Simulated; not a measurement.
## Band-structure calculation of BaIBr

BaIBr (Pnma, 12 atoms in the cell), computed with DFT r2SCAN, scalar-relativistic, plane waves, PAW, no spin polarisation.

The structure derives from a Materials Project entry.

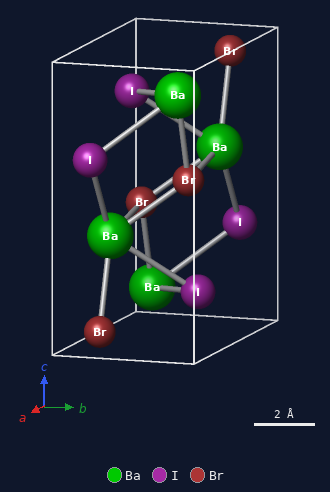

**Figure 1.** The structure (ball-and-stick view of the cell of the calculation, seen slightly off an axis). An atom can appear more than once, as a periodic image.

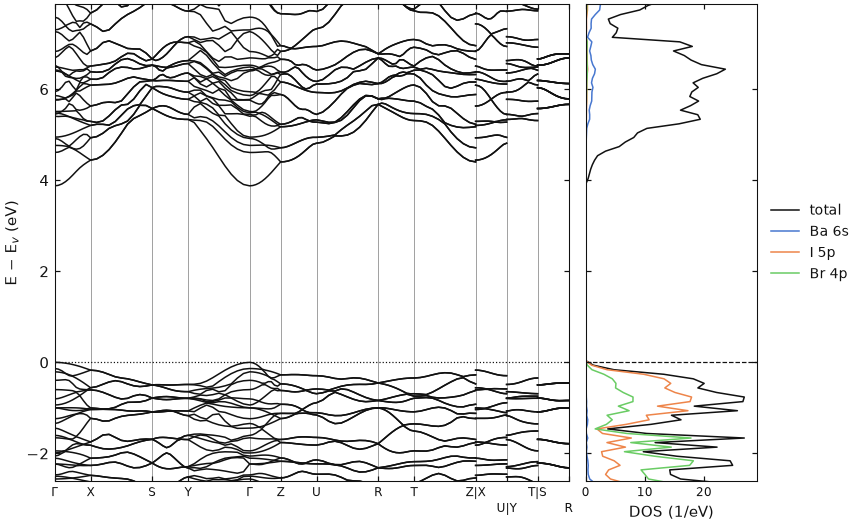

**Figure 2.** Band structure along Γ–X–S–Y–Γ–Z–U–R–T–Z|X–U|Y–T|S–R and density of states (projected on Löwdin-orthogonalised atomic shells), with energies from the valence-band top. There is a gap of 3.88 eV on this path, direct, at Γ.

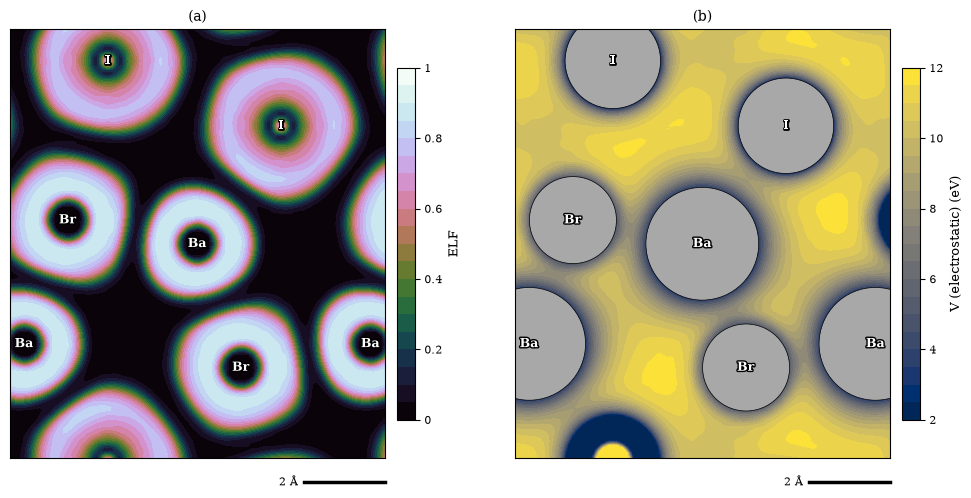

**Figure 3.** (a) ELF; (b) electrostatic potential energy of an electron on the (010) plane of the conventional cell. Grey discs, where drawn, cover atomic cores. Atoms in the plane: Ba, I and Br. Ba–Br (3.26 Å): the ELF peaks at about 0.90 in the valence shell of Br, 0.9 Å from its nucleus, and drops to about 0.10 between the two atoms (a largely ionic contact). The strong features right at Ba lie inside the PAW spheres (semicore, d or f shells) and say nothing about bonding. Outside the cores the potential energy rises away from the atoms and is highest about 2.1 Å from the nearest atoms; outside the discs it spans about 9 eV, and its zero is arbitrary. The plotted fields are those of the smooth pseudo-waves, so they aren't physical inside the PAW spheres.

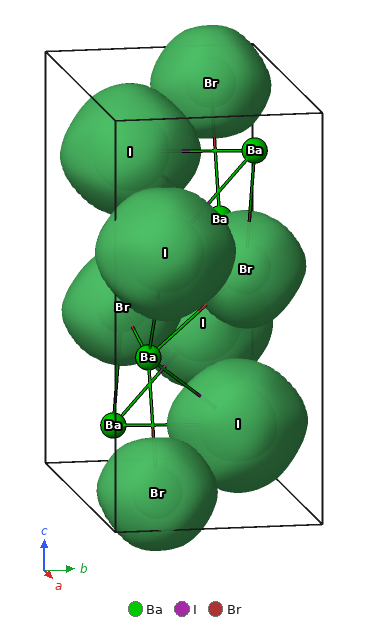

**Figure 4.** Isosurface of the electron localisation function at 0.65 (green), seen slightly off an axis. Only the valence region is drawn (cores and ρ < 0.01 e/Å³ removed). Sticks mark near contacts. The outline is the cell set on symmetry axes. Values along some short contacts: Ba–Br (3.23 Å): the ELF peaks at about 0.90 in the valence shell of Br, 0.9 Å from its nucleus, and drops to about 0.10 between the two atoms, which marks a largely ionic contact.

These pictures come from the run below.

**Input**
```yaml
crystal:
  lattice:
    - [8.599085425, 0.0, 0.0]
    - [0.0, 5.0061861724, 0.0]
    - [0.0, 0.0, 9.9561381377]
  atoms:
    - { symbol: Ba, position: [0.7297572589, 0.25, 0.3748184544] }
    - { symbol: Ba, position: [0.2702427411, 0.75, 0.6251815456] }
    - { symbol: Ba, position: [0.7702427411, 0.75, 0.8748184544] }
    - { symbol: Ba, position: [0.2297572589, 0.25, 0.1251815456] }
    - { symbol: I, position: [0.4713555864, 0.25, 0.8309551168] }
    - { symbol: I, position: [0.5286444136, 0.75, 0.1690448832] }
    - { symbol: I, position: [0.0286444136, 0.75, 0.3309551168] }
    - { symbol: I, position: [0.9713555864, 0.25, 0.6690448832] }
    - { symbol: Br, position: [0.8562025001, 0.25, 0.0662184187] }
    - { symbol: Br, position: [0.1437974999, 0.75, 0.9337815813] }
    - { symbol: Br, position: [0.6437974999, 0.75, 0.5662184187] }
    - { symbol: Br, position: [0.3562025001, 0.25, 0.4337815813] }
basis:
  ecutwfc: 500
kpoints:
  mp_grid: { grid: [4, 6, 4] }
  band_path:
    path:
      - [[0.0, 0.0, 0.0], [0.5, 0.0, 0.0], [0.5, 0.5, 0.0], [0.0, 0.5, 0.0], [0.0, 0.0, 0.0], [0.0, 0.0, 0.5], [0.5, 0.0, 0.5], [0.5, 0.5, 0.5], [0.0, 0.5, 0.5], [0.0, 0.0, 0.5]]
      - [[0.5, 0.0, 0.0], [0.5, 0.0, 0.5]]
      - [[0.0, 0.5, 0.0], [0.0, 0.5, 0.5]]
      - [[0.5, 0.5, 0.0], [0.5, 0.5, 0.5]]
    npoints: 10
hamiltonian:
  xc: r2scan
scf:
  occupations: { method: gaussian, width: 0.02 }
  n_extra_bands: 30
output:
  forces: true
  stress: true
  eigenvalues: true
  populations: true
  dos: { projected: true, de: 0.02, nscf_kmesh: { grid: [6, 9, 6] } }
  bader: false
  write_density: true
  write_potential: true
  elf: true
  volumetric_format: npy
```

Command:
```bash
dft run input.yaml --threads 8 --pin off --max-ram 22528MiB --backend cpu --events-out ev --progress --plain --runs-dir out
```

**Output**
```
scf.n_extra_bands = 30 over 68 filled bands (N_el = 136.0): the run solves 98 bands
Engine: dft, x86_64-unknown-linux-gnu
Pseudopotentials: kind: paw
Pseudopotential: Ba, paw, valence charge 10, recommended cutoff 500 eV (meta_gga), Ba.paw
Pseudopotential: I, paw, valence charge 17, recommended cutoff 500 eV (meta_gga), I.paw
Pseudopotential: Br, paw, valence charge 7, recommended cutoff 500 eV (meta_gga), Br.paw
Functional definition: r2SCAN
  parameter k0 = 0.174
  parameter k1 = 0.065
  parameter a1 = 4.9479
  exchange = r2scan_x(k0 = k0, k1 = k1, a1 = a1)
  correlation = r2scan_c
Crystal: 12 atoms, lattice volume = 428.598 Å³
Basis set: ecut = 500 eV, 10917 PW (Γ), exchange–correlation on 256×160×300 points (64 copies of the dense FFT grid, shifted against one another)
Bands: 98, of which v1, the nominal top of the filled ones, is band 68 counted from 1 (67 counted from 0)
Symmetry: 8 space group operations
Space group: Pnma (ITA 62), of the structure as read, at distance tolerance 7.5e-5 Å
k-points: 36 of 96
Non-local potential: Ba, projectors of the file, l = 0: 3, l = 1: 2, l = 2: 2, l = 3: 2
Non-local potential: I, projectors of the file, l = 0: 2, l = 1: 2, l = 2: 2, l = 3: 2
Non-local potential: Br, projectors of the file, l = 0: 2, l = 1: 2, l = 2: 2
PAW form: soft (Blöchl's): semilocal exchange-correlation on the pseudo side does not see the compensation charge
PAW frozen core: Ba, regenerated for the run's functional (the file was generated under x = pbe(κ = 0.804, μ = 0.2195149727645171), c = pbe(β = 0.06672455060314922))
PAW frozen core: I, regenerated for the run's functional (the file was generated under x = pbe(κ = 0.804, μ = 0.2195149727645171), c = pbe(β = 0.06672455060314922))
PAW frozen core: Br, regenerated for the run's functional (the file was generated under x = pbe(κ = 0.804, μ = 0.2195149727645171), c = pbe(β = 0.06672455060314922))
PAW one-centre angular grid: Ba, 302 points (default); XC on 160 Gauss nodes
PAW one-centre angular grid: I, 590 points (default); XC on 160 Gauss nodes
PAW one-centre angular grid: Br, 302 points (default); XC on 160 Gauss nodes
Initial density: superposition of atomic densities (neutral atoms: chi_scale 0, normalization atom), corrected by the library's trained network
Initial wavefunctions: pseudopotential atomic-orbital guess
Functional: x = r2scan, c = r2scan; τ floored in thin density (d = 2e-4 eV/Å³)
SCF iter   1: F=—  HF=-65169.358981 eV  |F-HF|=—  |Δ(HF+E_count)|=         —  Δρ=3.67e-3  dr2=1.10e-1  dr2_τ=2.44e-2  ethr=1.77e-3  ⟨swp⟩=9.7  Hψ=19697  notcnv=0  defer=247
preconditioner: auto → Resta (q_TF=auto, 2.253 Å⁻¹)  ε∞=2.6  [insulator: Δε(μ)=3.932 eV  Ē_g=13.164 eV  σ=0.020 eV  W_gap=1.00  n_scr=74 (ndim 8)  ℏωp=16.8 eV  f_vac=0.004  D(μ)=0.00/eV (n_scr^D=0)  ε∞_Penn≈2.6]
SCF iter   2: F=—  HF=-65169.522658 eV  |F-HF|=—  |Δ(HF+E_count)|=   1.64e-1  Δρ=1.67e-3  dr2=1.86e-2  dr2_τ=1.08e-3  ethr=8.09e-5  ⟨swp⟩=3.1  Hψ=6288  notcnv=0  defer=837
SCF iter   3: F=—  HF=-65169.520449 eV  |F-HF|=—  |Δ(HF+E_count)|=   2.21e-3  Δρ=4.20e-4  dr2=8.09e-4  dr2_τ=4.76e-5  ethr=1.36e-5  ⟨swp⟩=3.0  Hψ=4905  notcnv=0  defer=837
SCF iter   4: F=—  HF=-65169.520722 eV  |F-HF|=—  |Δ(HF+E_count)|=   2.72e-4  Δρ=1.42e-4  dr2=9.66e-5  dr2_τ=3.93e-6  ethr=5.95e-7  ⟨swp⟩=2.0  Hψ=5139  notcnv=0  defer=837
SCF iter   5: F=—  HF=-65169.520601 eV  |F-HF|=—  |Δ(HF+E_count)|=   1.21e-4  Δρ=3.81e-5  dr2=7.15e-6  dr2_τ=3.75e-7  ethr=7.10e-8  ⟨swp⟩=2.0  Hψ=5139  notcnv=0  defer=837
SCF iter   6: F=-65169.520602 eV  HF=-65169.520602 eV  |F-HF|=5.15e-8  |Δ(HF+E_count)|=   9.19e-7  Δρ=4.76e-6  dr2=9.51e-8  dr2_τ=1.59e-8  ethr=7.35e-11  ⟨swp⟩=23.3  Hψ=39356  notcnv=0
SCF 1 converged in 6 iterations: F = -65169.520602 eV  dr2 = 9.51e-8
  greatest PAW one-centre occupation: 0.999 electrons in one spin orbital (limit 2), on the I atom at site 7 (counted from 0), in its partial waves of l = 2
NSCF: frozen V_eff on 124 k-points
NSCF: frozen V_eff on 80 k-points
SCF converged after 6 iterations
Free energy (F): -65169.520602 eV
Harris-Foulkes:  -65169.520602 eV  (|F-HF|=5.15e-8)
Internal energy: -65169.520602 eV  (E = F + TS)
E sigma→0 (E₀):  -65169.520602 eV
Fermi energy:    7.490865 eV
--- Per-component energies (eV) ---
  E_band       = -1785.872626
  E_kinetic    = 1973.810128
  E_local      = -10159.052482  (includes V_loc(G=0)·N_el)
  E_nonlocal   = 142.706893
  E_hartree    = 4844.431860
  E_xc         = -2124.116871
  E_vxc        = -1616.794736  (∫ρ·V_xc dr)
  E_paw        = -49444.445397  (= ΣΔE_a)
  E_vpaw       = -1898.801985  (= ΣTr[D̂ρ^β])
  E_aug_tail   = -0.000123  (compensation charges beyond the density's cutoff)
  E_vtau       = 83.413493  (kinetic-family band-sum trace: ∫τ·v_τ [+ j·A + Jᵃ·Aᵃ] dr)
  E_ewald      = -10402.795711
  E_core_change = -0.058899  (= ΣΔE_core)
  E_smearing   = -0.000000  (= −TS)
  E_closure    = -0.000000  (closes the sum)
  Σ components = -65169.520602   (vs F -65169.520602, Δ=0.00e0)
--- Forces (eV/Å), atoms counted from 1 ---
  atom   1  Ba     0.02224924    -0.00000000    -0.02004983
  atom   2  Ba    -0.02224924     0.00000000     0.02004983
  atom   3  Ba    -0.02224924    -0.00000000    -0.02004983
  atom   4  Ba     0.02224924     0.00000000     0.02004983
  atom   5  I      0.00624726    -0.00000000    -0.01982704
  atom   6  I     -0.00624726     0.00000000     0.01982704
  atom   7  I     -0.00624726    -0.00000000    -0.01982704
  atom   8  I      0.00624726     0.00000000     0.01982704
  atom   9  Br    -0.00516955    -0.00000000    -0.00412804
  atom  10  Br     0.00516955     0.00000000     0.00412804
  atom  11  Br     0.00516955     0.00000000    -0.00412804
  atom  12  Br    -0.00516955    -0.00000000     0.00412804
  max |Σ_I F_I| component: 6.94e-18 eV/Å
--- Stress (GPa, compression-positive) ---
        1.902298       0.000000      -0.000000
        0.000000       1.913063       0.000000
       -0.000000       0.000000       1.968042
  P = ⅓ Tr σ = 1.9278 GPa (19.278 kbar)
--- Band table (eV; the first three rows and the last of 36) ---
  k-point 0: bands = ["-38.6124", "-38.6124", "-38.6123", "-38.6123", "-38.6078", "-38.6077", "-38.6077", "-38.6077", "-38.5912", "-38.5912", "-38.5908", "-38.5908", "-38.5907", "-38.5907", "-38.5906", "-38.5906", "-38.5868", "-38.5868", "-38.5867", "-38.5867", "-21.5008", "-21.4925", "-21.4916", "-21.4909", "-8.8854", "-8.6214", "-8.5563", "-8.3794", "-6.8775", "-6.4882", "-6.4531", "-6.3426", "-6.3377", "-6.3355", "-6.3041", "-6.2925", "-6.2922", "-6.2893", "-6.2879", "-5.8302", "-5.6507", "-5.4374", "-5.3882", "-5.2049", "2.8506", "2.9910", "3.0519", "3.0806", "3.3207", "3.3213", "3.4474", "3.4944", "3.5622", "3.6083", "3.8954", "3.9486", "4.1089", "4.2102", "4.3150", "4.5533", "4.5538", "4.6156", "4.7503", "4.9541", "5.1583", "5.3444", "5.4172", "5.5527", "9.4290", "10.1615", "10.3168", "10.4690", "10.4988", "10.9565", "10.9999", "11.0321", "11.0626", "11.3121", "11.3258", "11.4114", "11.4953", "11.9507", "11.9765", "12.0393", "12.0796", "12.2393", "12.3777", "12.8172", "12.8532", "13.1337", "13.7740", "13.8072", "13.8230", "13.8308", "13.9108", "14.2468", "14.2871", "14.4514"]
  k-point 1: bands = ["-38.6124", "-38.6124", "-38.6123", "-38.6123", "-38.6078", "-38.6078", "-38.6077", "-38.6077", "-38.5912", "-38.5912", "-38.5908", "-38.5908", "-38.5907", "-38.5907", "-38.5906", "-38.5906", "-38.5868", "-38.5868", "-38.5867", "-38.5867", "-21.4999", "-21.4946", "-21.4907", "-21.4906", "-8.8530", "-8.6687", "-8.5297", "-8.4028", "-6.8417", "-6.5956", "-6.4540", "-6.3563", "-6.3308", "-6.3042", "-6.2881", "-6.2864", "-6.2794", "-6.2793", "-6.2111", "-5.8882", "-5.6309", "-5.4364", "-5.3904", "-5.2299", "2.8233", "2.8851", "3.0146", "3.0985", "3.3278", "3.3367", "3.4267", "3.5161", "3.6229", "3.7385", "3.8706", "4.0341", "4.1686", "4.1726", "4.3822", "4.4778", "4.5339", "4.6552", "4.8104", "5.0618", "5.0952", "5.2745", "5.3284", "5.3833", "9.5870", "10.1766", "10.3167", "10.3239", "10.5452", "10.7977", "10.9604", "11.0249", "11.2621", "11.2927", "11.4327", "11.5254", "11.6696", "11.8674", "11.9569", "12.0494", "12.0882", "12.2201", "12.2945", "12.5673", "12.8581", "12.9419", "13.5598", "13.6547", "13.8819", "13.9446", "13.9687", "14.0810", "14.4707", "14.6269"]
  k-point 2: bands = ["-38.6124", "-38.6124", "-38.6123", "-38.6123", "-38.6078", "-38.6078", "-38.6077", "-38.6077", "-38.5912", "-38.5912", "-38.5908", "-38.5908", "-38.5907", "-38.5907", "-38.5906", "-38.5906", "-38.5868", "-38.5868", "-38.5867", "-38.5867", "-21.4975", "-21.4975", "-21.4904", "-21.4904", "-8.7678", "-8.7678", "-8.4652", "-8.4652", "-6.7404", "-6.7404", "-6.4111", "-6.4111", "-6.3188", "-6.3188", "-6.2860", "-6.2860", "-6.2569", "-6.2569", "-6.0382", "-6.0382", "-5.5443", "-5.5443", "-5.3010", "-5.3010", "2.8144", "2.8144", "3.0140", "3.0140", "3.3794", "3.3794", "3.4537", "3.4537", "3.7923", "3.7923", "3.8590", "3.8590", "4.3182", "4.3182", "4.4321", "4.4321", "4.6314", "4.6314", "4.9348", "4.9348", "5.0801", "5.0801", "5.2775", "5.2775", "9.9550", "9.9550", "10.2649", "10.2649", "10.7266", "10.7266", "10.7812", "10.7812", "11.4353", "11.4353", "11.7088", "11.7088", "11.8741", "11.8741", "11.9291", "11.9291", "12.2077", "12.2077", "12.3815", "12.3815", "12.5080", "12.5080", "13.2089", "13.2089", "14.0923", "14.0923", "14.3411", "14.3411", "14.6043", "14.6043"]
  k-point 35: bands = ["-38.6123", "-38.6123", "-38.6123", "-38.6123", "-38.6077", "-38.6077", "-38.6077", "-38.6077", "-38.5910", "-38.5910", "-38.5910", "-38.5910", "-38.5906", "-38.5906", "-38.5906", "-38.5906", "-38.5867", "-38.5867", "-38.5867", "-38.5867", "-21.4888", "-21.4888", "-21.4888", "-21.4888", "-8.6609", "-8.6609", "-8.6609", "-8.6609", "-6.5074", "-6.5074", "-6.5074", "-6.5074", "-6.3579", "-6.3579", "-6.3579", "-6.3579", "-6.1969", "-6.1969", "-6.1969", "-6.1969", "-5.4018", "-5.4018", "-5.4018", "-5.4018", "2.8412", "2.8412", "2.8412", "2.8412", "3.2372", "3.2372", "3.2372", "3.2372", "3.7673", "3.7673", "3.7673", "3.7673", "4.5524", "4.5524", "4.5524", "4.5524", "4.7147", "4.7147", "4.7147", "4.7147", "5.0998", "5.0998", "5.0998", "5.0998", "11.2177", "11.2177", "11.2177", "11.2177", "11.3399", "11.3399", "11.3399", "11.3399", "11.6750", "11.6750", "11.6750", "11.6750", "12.2372", "12.2372", "12.2372", "12.2372", "12.3294", "12.3294", "12.3294", "12.3294", "13.7163", "13.7163", "13.7163", "13.7163", "13.9283", "13.9283", "13.9283", "13.9283", "14.4852", "14.4852"]
--- Löwdin populations: 12 sites ---
  site symbol       q [e]
     0     Ba      8.3849
     1     Ba      8.3849
     2     Ba      8.3849
     3     Ba      8.3849
     4      I     17.6758
     5      I     17.6758
     6      I     17.6758
     7      I     17.6758
     8     Br      7.7023
     9     Br      7.7023
    10     Br      7.7023
    11     Br      7.7023
  spilling = 0.006971 (of n_electrons = 136.000000)
```

**File populations.tsv**
```
# site	symbol	l	j	q
# orbitals = lowdin
# n_electrons = 136.000000
# spilling = 0.006971
0	Ba	0_5S	-	1.990732
0	Ba	0_6S	-	0.402438
0	Ba	1_5P	-	5.991739
1	Ba	0_5S	-	1.990732
1	Ba	0_6S	-	0.402438
1	Ba	1_5P	-	5.991739
2	Ba	0_5S	-	1.990732
2	Ba	0_6S	-	0.402438
2	Ba	1_5P	-	5.991739
3	Ba	0_5S	-	1.990732
3	Ba	0_6S	-	0.402438
3	Ba	1_5P	-	5.991739
4	I	0_5S	-	1.932295
4	I	1_5P	-	5.743707
4	I	2_4D	-	9.999749
5	I	0_5S	-	1.932295
5	I	1_5P	-	5.743707
5	I	2_4D	-	9.999749
6	I	0_5S	-	1.932295
6	I	1_5P	-	5.743707
6	I	2_4D	-	9.999749
7	I	0_5S	-	1.932295
7	I	1_5P	-	5.743707
7	I	2_4D	-	9.999749
8	Br	0_4S	-	1.910879
8	Br	1_4P	-	5.791456
9	Br	0_4S	-	1.910879
9	Br	1_4P	-	5.791456
10	Br	0_4S	-	1.910879
10	Br	1_4P	-	5.791456
11	Br	0_4S	-	1.910879
11	Br	1_4P	-	5.791456
```

**Summary**

- outcome: converged
- space group (tolerance 0.01 Å): Pnma (62)
- electrons treated: 136
- free energy: −65169.5206 eV
- Fermi energy: 7.491 eV
- gap on the k-point mesh: 3.88 eV
- gap on the band path: 3.88 eV
- pressure: 1.93 GPa
- largest force (length of the vector): 0.030 eV/Å
- hardware: 8 threads of Intel Xeon (Sapphire Rapids), 64 GiB of memory available, shared host
- wall time: 88 s (CPU time 11 min)
- peak memory: 5.3 GiB

Spin-orbit coupling is left out, which matters for I.
